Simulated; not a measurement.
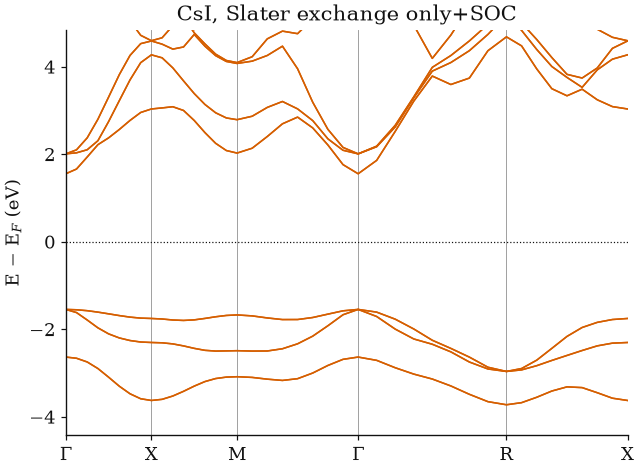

Band structure. Energies are counted from the Fermi level.

Structure: CsCl-type CsI, space group Pm-3m (No. 221), 2 atoms in the cell; cubic a = 4.567 Å.

Level of theory: Slater exchange only, all-electron LAPW, relativistic spinors, spin-orbit coupling, no magnetisation, 4×4×4 k mesh in the self-consistent step.

**What does the band structure say about the gap?**

A wide-gap semiconductor or insulator. The gap along this path is 3.10 eV and direct: both edges lie at Γ.

**How much do the top valence band and the lowest conduction band disperse along the path?**

The top valence band spans 1.4 eV and the lowest conduction band 3.1 eV.

**How far under the valence-band top at Γ does the next level lie, and what are the degeneracies?**

The valence-band top at Γ is fourfold; a twofold level follows 1.09 eV lower.

LDA, GGA and most meta-GGA functionals understate gaps.

Cost: the run behind this (2 atoms in its input) needed 29 s on one thread of Intel Xeon 6975P-C (Granite Rapids), with a peak memory of 0.44 GiB. The host was shared, and the program was a development build.
